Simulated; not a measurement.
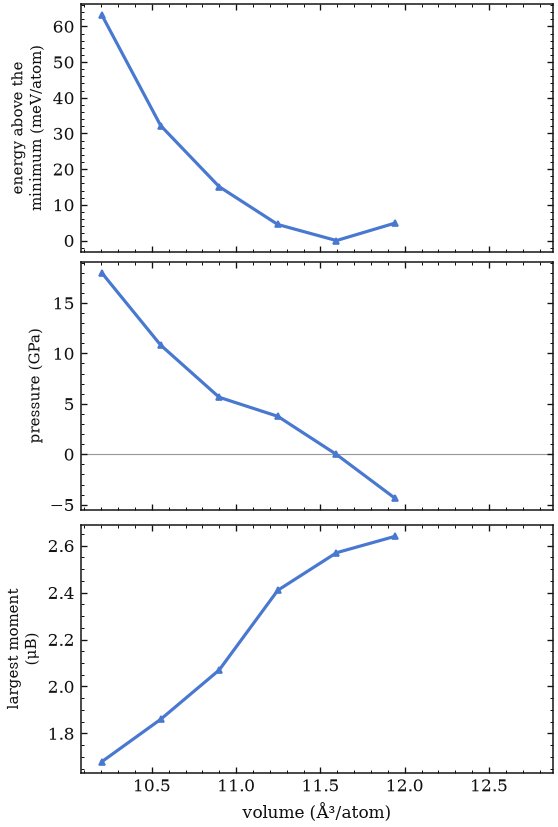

The plot gives the computed energy above the minimum, pressure and largest moment against volume for Fe₃Ni, space group Pm-3m (No. 221).

Cell as given: a = 3.593 Å, b = 3.593 Å, c = 3.593 Å, α = 90.00°, β = 90.00°, γ = 90.00°; 4 atoms.

How it was computed, with an electronic-structure code: third-order Birch-Murnaghan fit to density functional energies at scaled volumes of the given relaxed cell, shape and atoms relaxed at each volume (as far as symmetry leaves them free); energies count from the fitted minimum; plane waves with PAW datasets, Γ-centred k mesh. Level: PBE, collinear spin. The state reached is ferromagnetic.

| setting | value |
| --- | --- |
| wave cutoff | 420 eV |
| k mesh | 12×12×12 |
| occupations | Gaussian |
| smearing width | 0.1 eV |

The points at volume 12.291 Å³/atom and 12.755 Å³/atom are left out of the plot. What values does the calculation give there?

| volume (Å³/atom) | energy above the minimum (meV/atom) | pressure (GPa) | largest moment (μB) |
| --- | --- | --- | --- |
| 12.291 | 18.6 | −8.34 | 2.70 |
| 12.755 | 49.8 | −13.02 | 2.75 |

Caveats: poor fit; pressure derivative unusual.

Wall time of the runs with 4 atoms in the input, where recorded: PBE single point (7 runs), 11 to 13 s each; PBE cell relaxation, 32 s. They ran on one thread of AMD EPYC 9R45 (Zen 5). Each time covers all that its run computed. The hosts were shared, so the times are rough. The program was a development build.
